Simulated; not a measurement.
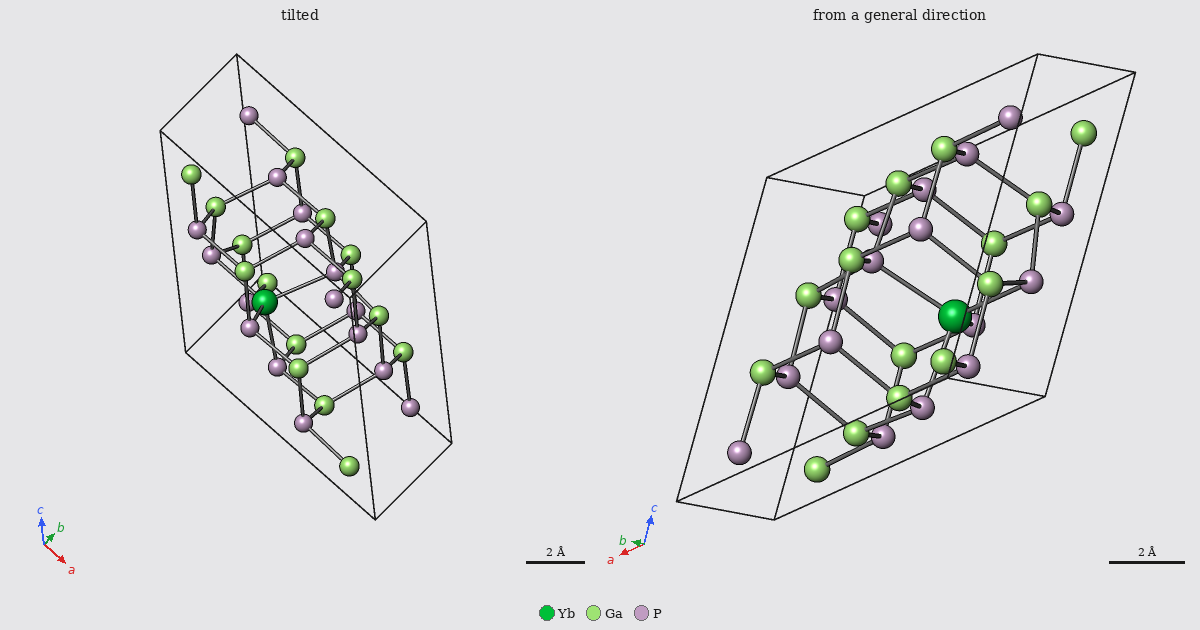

Ball-and-stick representation of a periodic structure, projected slightly off an axis and from a general direction. One supercell is outlined, and atoms on its boundary appear in each equivalent place. The host is GaP, in a cell of 32 sites, and the cell is neutral.

What defect is present?

Ytterbium on a gallium site (a substitutional impurity). It is bonded to four P in a distorted tetrahedral arrangement at about 2.7 Å.

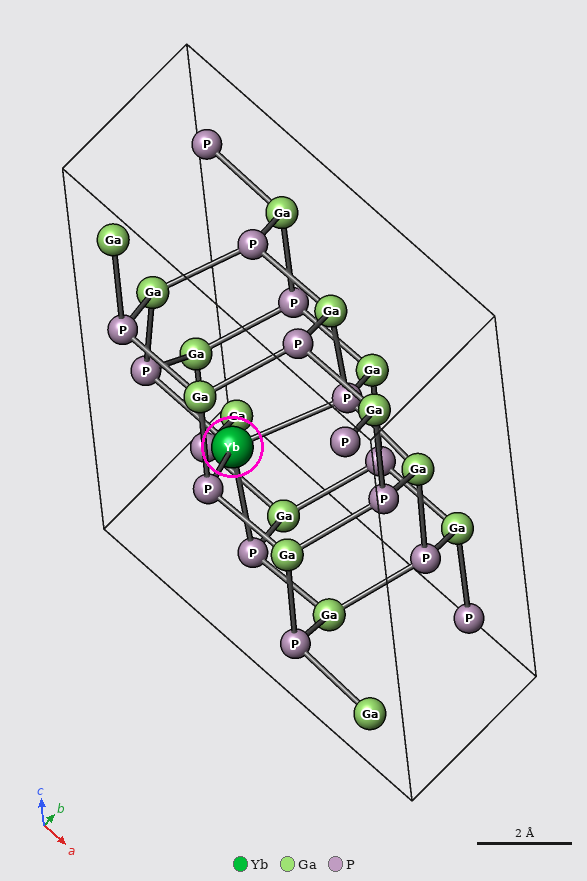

The same cell with a ring at the defect's site.

The atoms were relaxed in the host's cell with the program, DFT PBE+U, scalar-relativistic, plane waves, PAW.

Cost: the PBE+U relaxation behind this (32 atoms in its input) took 90 s of wall time on 8 threads of Arm Neoverse V2, with a peak memory of 2.6 GiB. The machine was shared, so the time is rough. The program was a development build.
